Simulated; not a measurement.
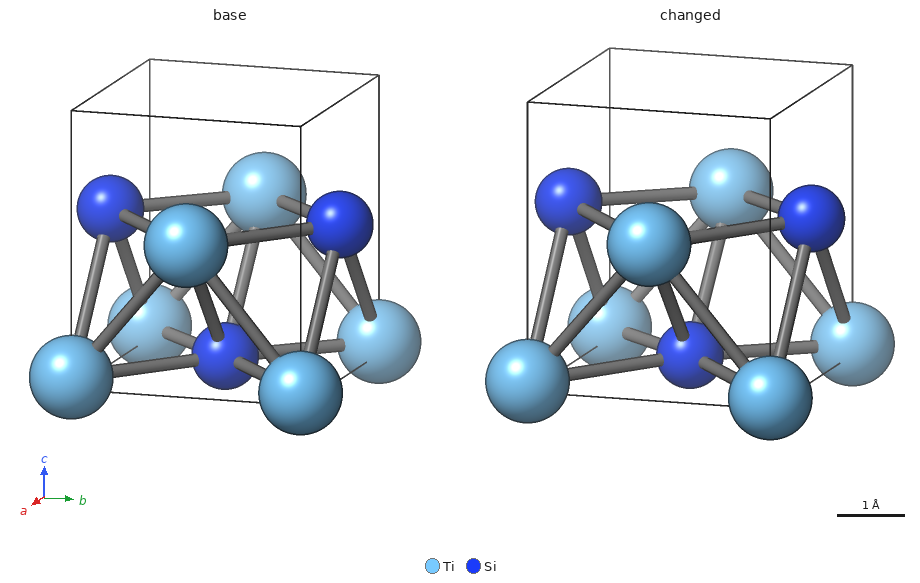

Left: a symmetric starting cell of TiSi. Right: the same structure after one change, at the same scale. A ball-and-stick model of the conventional cell (2 times the calculation's cell), seen slightly off an axis. Lengths and directions refer to the drawn axes.

These are results of DFT PBE, scalar-relativistic, plane waves, PAW, not measurements. (plane-wave cutoff 420 eV; k-point mesh 12 × 16 × 16; occupations gaussian; smearing width 0.1 eV; no spin polarisation)

Q: Which change leads from the left to the right?

A: The cell is strained by +5.9 % along b, +4.8 % along a, +4.0 % along c (volume +15.3 %) and atoms are displaced by 0.03 Å relative to the cell: Si 0.03 Å along +c, Ti 0.03 Å along −c. No relaxation follows. The starting cell wasn't computed here and needn't be at equilibrium, so pressure and forces aren't due to the change alone.

Q: How do the computed properties respond?

A: Near-neighbour distances before and after: Si–Ti 2.899 → 3.072 Å, Si–Ti 2.622 → 2.763 Å, Ti–Ti 2.800 → 2.934 Å, Si–Ti 2.823 → 2.900 Å. The space group stays Amm2 (No. 38). The pressure is −14.4 GPa (not all of it need come from the change, since the unchanged cell can be under pressure at this level too). The principal stresses (compression positive) are −12.1 GPa along c, −15.3 GPa along b, −15.8 GPa along a. The largest forces, 0.015 eV/Å, act on Ti and Si.

The PBE single point behind this (2 atoms in its input) took 14 s of wall time on one thread (processor not recorded). The command was `dft run input.yaml --threads 1 --pin off --max-ram 1331MiB --backend cpu --events-out ev --progress --plain --runs-dir out`. The program was a development build.
